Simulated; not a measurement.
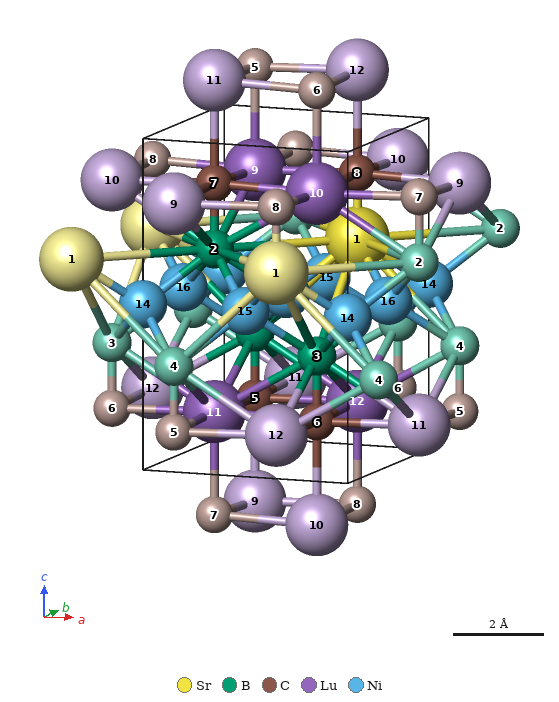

Fig. 1: The input geometry (ball-and-stick view of the cell of the calculation, seen slightly off an axis; neighbours outside the cell are drawn fainter; atoms are numbered from 1 in the order of the input). An atom can appear more than once, as a periodic image.

# Run report: SrLu$_{4}$Ni$_{4}$B$_{3}$C$_{4}$, geometry relaxation (part 1 of 3)

The run: geometry relaxation of SrLu$_{4}$Ni$_{4}$B$_{3}$C$_{4}$ (defect cell, 16 atoms in the cell). Method and program: DFT PBE, scalar-relativistic, plane waves, PAW, no spin polarisation.

The structure derives from a Materials Project entry. It belongs to a series of runs on one base structure; here: Sr_B, charge +0, atoms relaxed at the host's cell. Figures and captions count atoms from 1; the log counts them from 0 in places.

The program's output:
```
Engine: dft, x86_64-unknown-linux-gnu
Pseudopotentials: kind: paw
Pseudopotential: Sr, paw, valence charge 10, recommended cutoff 420 eV (normal), Sr.paw
Pseudopotential: B, paw, valence charge 3, recommended cutoff 420 eV (normal), B.paw
Pseudopotential: C, paw, valence charge 4, recommended cutoff 420 eV (normal), C.paw
Pseudopotential: Lu, paw, valence charge 25, recommended cutoff 420 eV (normal), Lu.paw
Pseudopotential: Ni, paw, valence charge 18, recommended cutoff 420 eV (normal), Ni.paw
Functional definition: PBE
  parameter kappa = 0.804
  parameter beta = 0.06672455060314922
  exchange = pbe_x(kappa = kappa, mu = beta*pi^2/3)
  correlation = pbe_c(beta = beta)
Crystal: 16 atoms, lattice volume = 184.531 Å³
Basis set: ecut = 420 eV, 3597 PW (Γ), exchange–correlation on 72×72×108 points (8 copies of the dense FFT grid, shifted against one another)
Bands: 125, of which v1, the nominal top of the filled ones, is band 104 counted from 1 (103 counted from 0)
Symmetry: 8 space group operations
Space group: P4mm (ITA 99), of the structure as read, at distance tolerance 5.7e-5 Å
k-points: 6 of 48 (time reversal used)
Non-local potential: Sr, projectors of the file, l = 0: 3, l = 1: 2, l = 2: 2
Non-local potential: B, projectors of the file, l = 0: 2, l = 1: 2, l = 2: 1
Non-local potential: C, projectors of the file, l = 0: 2, l = 1: 2, l = 2: 1
Non-local potential: Lu, projectors of the file, l = 0: 3, l = 1: 2, l = 2: 2, l = 3: 3
Non-local potential: Ni, projectors of the file, l = 0: 3, l = 1: 2, l = 2: 3, l = 3: 1
PAW form: soft (Blöchl's): semilocal exchange-correlation on the pseudo side does not see the compensation charge
PAW one-centre angular grid: Sr, 110 points (default); XC on 64 Gauss nodes
PAW one-centre angular grid: B, 110 points (default); XC on 64 Gauss nodes
PAW one-centre angular grid: C, 110 points (default); XC on 64 Gauss nodes
PAW one-centre angular grid: Lu, 590 points (default); XC on 64 Gauss nodes
PAW one-centre angular grid: Ni, 590 points (default); XC on 64 Gauss nodes
Initial density: superposition of atomic densities (neutral atoms: chi_scale 0, normalization atom), corrected by the library's trained network
Initial wavefunctions: pseudopotential atomic-orbital guess
Functional: x = pbe(κ = 0.804, μ = 0.2195149727645171), c = pbe(β = 0.06672455060314922)
SCF iter   1: F=—  HF=-87296.085412 eV  |F-HF|=—  |Δ(HF+E_count)|=         —  Δρ=3.68e-2  dr2=4.84e0  ethr=1.77e-3  ⟨swp⟩=8.5  Hψ=4283  notcnv=0  defer=2
preconditioner: auto → Resta (q_TF=auto, 2.781 Å⁻¹)  ε∞=10.0  [insulator: Δε(μ)=0.112 eV  Ē_g=11.700 eV  σ=0.050 eV  W_gap=0.74  n_scr=58 (ndim 8)  ℏωp=35.1 eV  f_vac=0.000  D(μ)=6.23/eV (n_scr^D=44)  ε∞_Penn≈10.0]
SCF iter   2: F=—  HF=-87295.469019 eV  |F-HF|=—  |Δ(HF+E_count)|=   6.16e-1  Δρ=1.38e-2  dr2=7.23e-1  ethr=1.77e-3  ⟨swp⟩=3.2  Hψ=950  notcnv=0  defer=84
preconditioner: auto → Kerker (q_TF=auto, 2.781 Å⁻¹)  [metal: Δε(μ)=0.028 eV  Ē_g=11.693 eV  σ=0.050 eV  W_gap=0.31  n_scr=58 (ndim 8)  ℏωp=35.1 eV  f_vac=0.000  D(μ)=11.50/eV (n_scr^D=124)]
SCF iter   3: F=—  HF=-87295.344296 eV  |F-HF|=—  |Δ(HF+E_count)|=   1.25e-1  Δρ=4.87e-3  dr2=8.52e-2  ethr=3.49e-4  ⟨swp⟩=4.0  Hψ=1349  notcnv=0  defer=84
SCF iter   4: F=—  HF=-87295.333057 eV  |F-HF|=—  |Δ(HF+E_count)|=   1.12e-2  Δρ=3.66e-3  dr2=3.33e-2  ethr=4.12e-5  ⟨swp⟩=3.0  Hψ=1820  notcnv=0  defer=85
SCF iter   5: F=—  HF=-87295.316880 eV  |F-HF|=—  |Δ(HF+E_count)|=   1.62e-2  Δρ=1.50e-3  dr2=1.17e-2  ethr=1.61e-5  ⟨swp⟩=3.0  Hψ=1522  notcnv=0  defer=85
SCF iter   6: F=—  HF=-87295.314661 eV  |F-HF|=—  |Δ(HF+E_count)|=   2.22e-3  Δρ=5.41e-4  dr2=1.55e-3  ethr=5.67e-6  ⟨swp⟩=2.3  Hψ=1320  notcnv=0  defer=85
SCF iter   7: F=—  HF=-87295.314391 eV  |F-HF|=—  |Δ(HF+E_count)|=   2.70e-4  Δρ=2.24e-4  dr2=2.03e-4  ethr=7.47e-7  ⟨swp⟩=2.0  Hψ=1223  notcnv=0  defer=85
SCF iter   8: F=—  HF=-87295.314408 eV  |F-HF|=—  |Δ(HF+E_count)|=   1.73e-5  Δρ=1.58e-4  dr2=6.82e-5  ethr=9.82e-8  ⟨swp⟩=3.0  Hψ=1500  notcnv=0  defer=85
SCF iter   9: F=-87295.314342 eV  HF=-87295.314360 eV  |F-HF|=1.81e-5  |Δ(HF+E_count)|=   4.82e-5  Δρ=7.18e-5  dr2=1.34e-5  ethr=1.09e-8  ⟨swp⟩=23.5  Hψ=12180  notcnv=0
SCF 1 converged in 9 iterations: F = -87295.314342 eV  dr2 = 1.34e-5
  greatest PAW one-centre occupation: 1.001 electrons in one spin orbital (limit 2), on the Ni atom at site 15 (counted from 0), in its partial waves of l = 1
relax step   1: F+E_penalty+E_count = -87295.31434192 eV  Δ(F+E_penalty+E_count) = +0.000e0 eV  max|allowed force component| = 2.028e1 eV/Å  Δτ_max = 0.0000 Å  (9 SCF iters, dr2 threshold 2.25e-5 eV, accepted)
Initial density: handed on by an earlier stage of this run
Initial wavefunctions: those handed on with the density
iter 1 solved again at ethr=1.81e-3 eV; its pass at ethr=3.10e-3 eV (dr2=3.75e0 eV) is discarded
SCF iter   1: F=—  HF=-87300.376746 eV  |F-HF|=—  |Δ(HF+E_count)|=         —  Δρ=3.09e-2  dr2=3.74e0  ethr=1.81e-3  ⟨swp⟩=1.3  Hψ=4132  notcnv=0
preconditioner: auto → Resta (q_TF=auto, 2.781 Å⁻¹)  ε∞=9.7  [insulator: Δε(μ)=0.116 eV  Ē_g=11.975 eV  σ=0.050 eV  W_gap=0.51  n_scr=58 (ndim 8)  ℏωp=35.3 eV  f_vac=0.000  D(μ)=7.87/eV (n_scr^D=58)  ε∞_Penn≈9.7]
SCF iter   2: F=—  HF=-87299.860013 eV  |F-HF|=—  |Δ(HF+E_count)|=   5.17e-1  Δρ=1.64e-2  dr2=1.03e0  ethr=1.81e-3  ⟨swp⟩=3.0  Hψ=892  notcnv=0
SCF iter   3: F=—  HF=-87299.761108 eV  |F-HF|=—  |Δ(HF+E_count)|=   9.89e-2  Δρ=4.08e-3  dr2=6.19e-2  ethr=4.95e-4  ⟨swp⟩=4.0  Hψ=1485  notcnv=0  defer=93
SCF iter   4: F=—  HF=-87299.745004 eV  |F-HF|=—  |Δ(HF+E_count)|=   1.61e-2  Δρ=2.29e-3  dr2=9.92e-3  ethr=2.99e-5  ⟨swp⟩=3.0  Hψ=1695  notcnv=0  defer=93
SCF iter   5: F=—  HF=-87299.742963 eV  |F-HF|=—  |Δ(HF+E_count)|=   2.04e-3  Δρ=9.67e-4  dr2=4.83e-3  ethr=4.79e-6  ⟨swp⟩=3.0  Hψ=1556  notcnv=0  defer=93
SCF iter   6: F=—  HF=-87299.742159 eV  |F-HF|=—  |Δ(HF+E_count)|=   8.04e-4  Δρ=3.09e-4  dr2=2.62e-4  ethr=2.33e-6  ⟨swp⟩=2.0  Hψ=1129  notcnv=0  defer=93
SCF iter   7: F=—  HF=-87299.742129 eV  |F-HF|=—  |Δ(HF+E_count)|=   3.00e-5  Δρ=1.85e-4  dr2=4.50e-5  ethr=4.83e-8  ⟨swp⟩=25.3  Hψ=13546  notcnv=0
SCF iter   8: F=-87299.742085 eV  HF=-87299.742091 eV  |F-HF|=6.05e-6  |Δ(HF+E_count)|=   3.80e-5  Δρ=6.49e-5  dr2=8.44e-6  ethr=2.18e-8  ⟨swp⟩=21.0  Hψ=11881  notcnv=0
SCF 2 converged in 8 iterations: F = -87299.742085 eV  dr2 = 8.44e-6
relax step   2: F+E_penalty+E_count = -87299.74208467 eV  Δ(F+E_penalty+E_count) = -4.428e0 eV  max|allowed force component| = 1.054e1 eV/Å  Δτ_max = 0.1975 Å  (8 SCF iters, dr2 threshold 1.00e-4 eV, accepted)
iter 1 solved again at ethr=7.62e-4 eV; its pass at ethr=3.10e-3 eV (dr2=1.58e0 eV) is discarded
SCF iter   1: F=—  HF=-87302.203328 eV  |F-HF|=—  |Δ(HF+E_count)|=         —  Δρ=2.44e-2  dr2=1.57e0  ethr=7.62e-4  ⟨swp⟩=1.3  Hψ=3820  notcnv=0  defer=34
preconditioner: auto → Kerker (q_TF=auto, 2.781 Å⁻¹)  [metal: Δε(μ)=0.031 eV  Ē_g=11.833 eV  σ=0.050 eV  W_gap=0.34  n_scr=58 (ndim 8)  ℏωp=35.3 eV  f_vac=0.000  D(μ)=11.34/eV (n_scr^D=124)]
SCF iter   2: F=—  HF=-87302.013508 eV  |F-HF|=—  |Δ(HF+E_count)|=   1.90e-1  Δρ=1.37e-2  dr2=6.25e-1  ethr=7.60e-4  ⟨swp⟩=2.2  Hψ=700  notcnv=0  defer=35
SCF iter   3: F=—  HF=-87301.923875 eV  |F-HF|=—  |Δ(HF+E_count)|=   8.96e-2  Δρ=3.70e-3  dr2=2.89e-2  ethr=3.02e-4  ⟨swp⟩=3.0  Hψ=1189  notcnv=0  defer=63
SCF iter   4: F=—  HF=-87301.918356 eV  |F-HF|=—  |Δ(HF+E_count)|=   5.52e-3  Δρ=1.75e-3  dr2=7.02e-3  ethr=1.40e-5  ⟨swp⟩=3.0  Hψ=1713  notcnv=0  defer=91
SCF iter   5: F=—  HF=-87301.915943 eV  |F-HF|=—  |Δ(HF+E_count)|=   2.41e-3  Δρ=8.89e-4  dr2=2.37e-3  ethr=3.39e-6  ⟨swp⟩=3.0  Hψ=1308  notcnv=0  defer=91
SCF iter   6: F=—  HF=-87301.915522 eV  |F-HF|=—  |Δ(HF+E_count)|=   4.21e-4  Δρ=3.85e-4  dr2=1.03e-3  ethr=1.14e-6  ⟨swp⟩=2.0  Hψ=1235  notcnv=0  defer=91
SCF iter   7: F=—  HF=-87301.915395 eV  |F-HF|=—  |Δ(HF+E_count)|=   1.27e-4  Δρ=1.17e-4  dr2=7.38e-5  ethr=4.98e-7  ⟨swp⟩=2.7  Hψ=1136  notcnv=0  defer=91
SCF iter   8: F=-87301.915350 eV  HF=-87301.915390 eV  |F-HF|=4.04e-5  |Δ(HF+E_count)|=   5.41e-6  Δρ=7.81e-5  dr2=1.59e-5  ethr=3.57e-8  ⟨swp⟩=27.2  Hψ=13988  notcnv=0
SCF 3 converged in 8 iterations: F = -87301.915350 eV  dr2 = 1.59e-5
relax step   3: F+E_penalty+E_count = -87301.91534958 eV  Δ(F+E_penalty+E_count) = -2.173e0 eV  max|allowed force component| = 4.258e0 eV/Å  Δτ_max = 0.2000 Å  (8 SCF iters, dr2 threshold 1.00e-4 eV, accepted)
iter 1 solved again at ethr=9.87e-4 eV; its pass at ethr=3.10e-3 eV (dr2=2.04e0 eV) is discarded
SCF iter   1: F=—  HF=-87302.657637 eV  |F-HF|=—  |Δ(HF+E_count)|=         —  Δρ=2.54e-2  dr2=2.03e0  ethr=9.87e-4  ⟨swp⟩=1.3  Hψ=3806  notcnv=0  defer=10
preconditioner: auto → Resta (q_TF=auto, 2.781 Å⁻¹)  ε∞=9.8  [insulator: Δε(μ)=0.074 eV  Ē_g=11.880 eV  σ=0.050 eV  W_gap=0.54  n_scr=58 (ndim 8)  ℏωp=35.3 eV  f_vac=0.000  D(μ)=14.62/eV (n_scr^D=176)  ε∞_Penn≈9.8]
SCF iter   2: F=—  HF=-87302.395706 eV  |F-HF|=—  |Δ(HF+E_count)|=   2.62e-1  Δρ=1.07e-2  dr2=4.02e-1  ethr=9.79e-4  ⟨swp⟩=2.3  Hψ=919  notcnv=0  defer=10
SCF iter   3: F=—  HF=-87302.320858 eV  |F-HF|=—  |Δ(HF+E_count)|=   7.48e-2  Δρ=3.30e-3  dr2=1.82e-2  ethr=1.94e-4  ⟨swp⟩=3.8  Hψ=1311  notcnv=0  defer=65
SCF iter   4: F=—  HF=-87302.316856 eV  |F-HF|=—  |Δ(HF+E_count)|=   4.00e-3  Δρ=1.25e-3  dr2=2.10e-3  ethr=8.77e-6  ⟨swp⟩=3.3  Hψ=1716  notcnv=0  defer=87
SCF iter   5: F=—  HF=-87302.316309 eV  |F-HF|=—  |Δ(HF+E_count)|=   5.48e-4  Δρ=6.48e-4  dr2=5.33e-4  ethr=1.01e-6  ⟨swp⟩=3.0  Hψ=1651  notcnv=0  defer=87
SCF iter   6: F=—  HF=-87302.316134 eV  |F-HF|=—  |Δ(HF+E_count)|=   1.75e-4  Δρ=1.93e-4  dr2=6.58e-5  ethr=2.58e-7  ⟨swp⟩=3.0  Hψ=1349  notcnv=0  defer=87
SCF iter   7: F=-87302.316098 eV  HF=-87302.316139 eV  |F-HF|=4.07e-5  |Δ(HF+E_count)|=   5.15e-6  Δρ=9.21e-5  dr2=1.40e-5  ethr=3.18e-8  ⟨swp⟩=27.7  Hψ=14015  notcnv=0
SCF 4 converged in 7 iterations: F = -87302.316098 eV  dr2 = 1.40e-5
  greatest PAW one-centre occupation: 1.001 electrons in one spin orbital (limit 2), on the Ni atom at site 13 (counted from 0), in its partial waves of l = 1
relax step   4: F+E_penalty+E_count = -87302.31609820 eV  Δ(F+E_penalty+E_count) = -4.007e-1 eV  max|allowed force component| = 1.649e0 eV/Å  Δτ_max = 0.2000 Å  (7 SCF iters, dr2 threshold 1.00e-4 eV, accepted)
SCF iter   1: F=—  HF=-87302.543358 eV  |F-HF|=—  |Δ(HF+E_count)|=         —  Δρ=1.53e-2  dr2=1.01e0  ethr=2.41e-3  ⟨swp⟩=6.8  Hψ=1834  notcnv=0  defer=81
preconditioner: auto → Kerker (q_TF=auto, 2.781 Å⁻¹)  [metal: Δε(μ)=0.039 eV  Ē_g=11.824 eV  σ=0.050 eV  W_gap=0.42  n_scr=58 (ndim 8)  ℏωp=35.3 eV  f_vac=0.000  D(μ)=12.29/eV (n_scr^D=124)]
SCF iter   2: F=—  HF=-87302.469432 eV  |F-HF|=—  |Δ(HF+E_count)|=   7.39e-2  Δρ=7.83e-3  dr2=3.74e-1  ethr=4.89e-4  ⟨swp⟩=2.8  Hψ=1437  notcnv=0  defer=87
SCF iter   3: F=—  HF=-87302.430963 eV  |F-HF|=—  |Δ(HF+E_count)|=   3.85e-2  Δρ=1.77e-3  dr2=1.79e-2  ethr=1.81e-4  ⟨swp⟩=3.0  Hψ=1123  notcnv=0  defer=87
SCF iter   4: F=—  HF=-87302.428811 eV  |F-HF|=—  |Δ(HF+E_count)|=   2.15e-3  Δρ=1.22e-3  dr2=4.98e-3  ethr=8.66e-6  ⟨swp⟩=3.0  Hψ=1884  notcnv=0  defer=87
SCF iter   5: F=—  HF=-87302.427329 eV  |F-HF|=—  |Δ(HF+E_count)|=   1.48e-3  Δρ=4.81e-4  dr2=1.17e-3  ethr=2.40e-6  ⟨swp⟩=3.0  Hψ=1231  notcnv=0  defer=87
SCF iter   6: F=—  HF=-87302.427062 eV  |F-HF|=—  |Δ(HF+E_count)|=   2.66e-4  Δρ=2.06e-4  dr2=2.12e-4  ethr=5.64e-7  ⟨swp⟩=3.0  Hψ=1242  notcnv=0  defer=87
SCF iter   7: F=-87302.427015 eV  HF=-87302.427040 eV  |F-HF|=2.52e-5  |Δ(HF+E_count)|=   2.19e-5  Δρ=8.63e-5  dr2=3.16e-5  ethr=4.83e-8  ⟨swp⟩=24.3  Hψ=12301  notcnv=0
SCF 5 converged in 7 iterations: F = -87302.427015 eV  dr2 = 3.16e-5
  greatest PAW one-centre occupation: 1.001 electrons in one spin orbital (limit 2), on the Ni atom at site 12 (counted from 0), in its partial waves of l = 1
relax step   5: F+E_penalty+E_count = -87302.42701515 eV  Δ(F+E_penalty+E_count) = -1.109e-1 eV  max|allowed force component| = 6.919e-1 eV/Å  Δτ_max = 0.0961 Å  (7 SCF iters, dr2 threshold 1.00e-4 eV, accepted)
SCF iter   1: F=—  HF=-87302.466942 eV  |F-HF|=—  |Δ(HF+E_count)|=         —  Δρ=6.46e-3  dr2=1.83e-1  ethr=5.80e-4  ⟨swp⟩=4.2  Hψ=1374  notcnv=0  defer=87
preconditioner: auto → Kerker (q_TF=auto, 2.781 Å⁻¹)  [metal: Δε(μ)=0.048 eV  Ē_g=11.810 eV  σ=0.050 eV  W_gap=0.46  n_scr=58 (ndim 8)  ℏωp=35.3 eV  f_vac=0.000  D(μ)=11.13/eV (n_scr^D=122)]
SCF iter   2: F=—  HF=-87302.455698 eV  |F-HF|=—  |Δ(HF+E_count)|=   1.12e-2  Δρ=2.83e-3  dr2=5.47e-2  ethr=8.85e-5  ⟨swp⟩=2.2  Hψ=1398  notcnv=0  defer=87
SCF iter   3: F=—  HF=-87302.450427 eV  |F-HF|=—  |Δ(HF+E_count)|=   5.27e-3  Δρ=1.02e-3  dr2=6.45e-3  ethr=2.64e-5  ⟨swp⟩=2.0  Hψ=1064  notcnv=0  defer=87
SCF iter   4: F=—  HF=-87302.449925 eV  |F-HF|=—  |Δ(HF+E_count)|=   5.01e-4  Δρ=4.53e-4  dr2=7.47e-4  ethr=3.12e-6  ⟨swp⟩=2.0  Hψ=1168  notcnv=0  defer=87
SCF iter   5: F=—  HF=-87302.449728 eV  |F-HF|=—  |Δ(HF+E_count)|=   1.97e-4  Δρ=2.12e-4  dr2=2.14e-4  ethr=3.61e-7  ⟨swp⟩=3.0  Hψ=1382  notcnv=0  defer=87
SCF iter   6: F=—  HF=-87302.449663 eV  |F-HF|=—  |Δ(HF+E_count)|=   6.46e-5  Δρ=1.01e-4  dr2=5.02e-5  ethr=3.47e-8  ⟨swp⟩=25.2  Hψ=12256  notcnv=0
SCF iter   7: F=-87302.449647 eV  HF=-87302.449660 eV  |F-HF|=1.25e-5  |Δ(HF+E_count)|=   3.68e-6  Δρ=4.69e-5  dr2=1.12e-5  ethr=2.43e-8  ⟨swp⟩=18.7  Hψ=10673  notcnv=0
SCF 6 converged in 7 iterations: F = -87302.449647 eV  dr2 = 1.12e-5
relax step   6: F+E_penalty+E_count = -87302.44964733 eV  Δ(F+E_penalty+E_count) = -2.263e-2 eV  max|allowed force component| = 1.870e-1 eV/Å  Δτ_max = 0.0294 Å  (7 SCF iters, dr2 threshold 7.18e-5 eV, accepted)
```

Cost: the PBE relaxation behind this (16 atoms in its input) took 15 s (wall time) on 8 threads of AMD EPYC 9R45 (Zen 5), with a peak memory of 1.1 GiB. Command: `dft run input.yaml --threads 8 --pin off --max-ram 14336MiB --backend cpu --events-out ev --progress --plain --runs-dir out`. The machine was shared, and the program was a development build.
